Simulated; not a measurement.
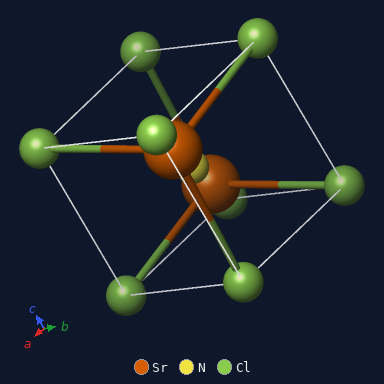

System: Sr₂NCl, space group R-3m (No. 166). The picture shows the cell.

Starting cell:
```
CELL_PARAMETERS angstrom
1.94430 1.12254 6.96590
-1.94430 1.12254 6.96590
0.00000 -2.24508 6.96590
ATOMIC_POSITIONS crystal
Sr 0.23080 0.23080 0.23080
Sr 0.76920 0.76920 0.76920
N 0.50000 0.50000 0.50000
Cl 0.00000 0.00000 0.00000
```

Computed with an electronic-structure code: homogeneous strain of a crystal along one Voigt pattern with engineering shear, fractional coordinates fixed, by plane-wave density functional theory with PAW datasets, free energies less that of the undisturbed cell; scalar-relativistic. Level: LDA, no spin polarisation.

- wave cutoff: 420 eV
- k mesh: 9×9×9
- occupations: Gaussian
- smearing width: 0.05 eV
- k shift: (0, 0, 0) (mesh steps)
- start: as given
- strain pattern: (0, 0, 1, 0, 0, 0) (xx yy zz yz xz xy with engineering shear)

Describe the result: the energy change and tensile stress summed over the strain pattern against strain. The strain takes the values −0.0200, −0.0150, −0.0100, −0.0050, 0.0000, 0.0050, 0.0100, 0.0150, 0.0175, 0.0200.

The energy falls towards negative values, so the start isn't a stationary minimum along this path. The energy change rises from −5.73 meV/atom at strain −0.0200 to 11.42 meV/atom at 0.0200. The tensile stress summed over the strain pattern rises from 0.993 GPa at strain −0.0200 to 4.982 GPa at 0.0200. The slope of stress against strain at the start, which at zero pressure is the clamped-ion constant C33, is 99.8 GPa.

| strain | energy change (meV/atom) | tensile stress summed over the strain pattern (GPa) |
| --- | --- | --- |
| −0.0200 | −5.73 | 0.993 |
| −0.0150 | −4.85 | 1.508 |
| −0.0100 | −3.59 | 2.018 |
| −0.0050 | −1.98 | 2.524 |
| 0.0000 | 0.00 | 3.025 |
| 0.0050 | 2.34 | 3.522 |
| 0.0100 | 5.01 | 4.014 |
| 0.0150 | 8.05 | 4.500 |
| 0.0175 | 9.69 | 4.742 |
| 0.0200 | 11.42 | 4.982 |

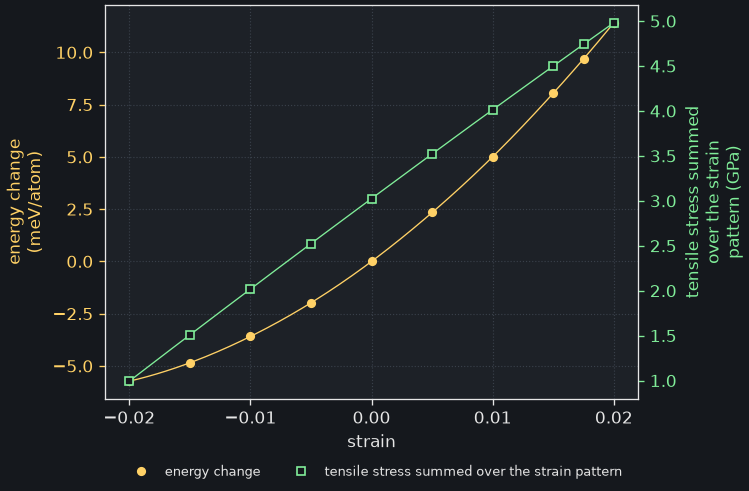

Caveats: odd k mesh can miss points on the zone edge; reference crystal is not relaxed.

Timing: 10 of the runs behind this (LDA single point; inputs of 4 atoms) took 16 to 20 s of wall time each (median 16 s), on one thread of Arm Neoverse V1 (where recorded). Launch command of the longest: `dft run input.yaml --threads 1 --pin off --max-ram 2560MiB --backend cpu --events-out ev --progress --plain --runs-dir out`. Some hosts were shared, and the program was a development build.
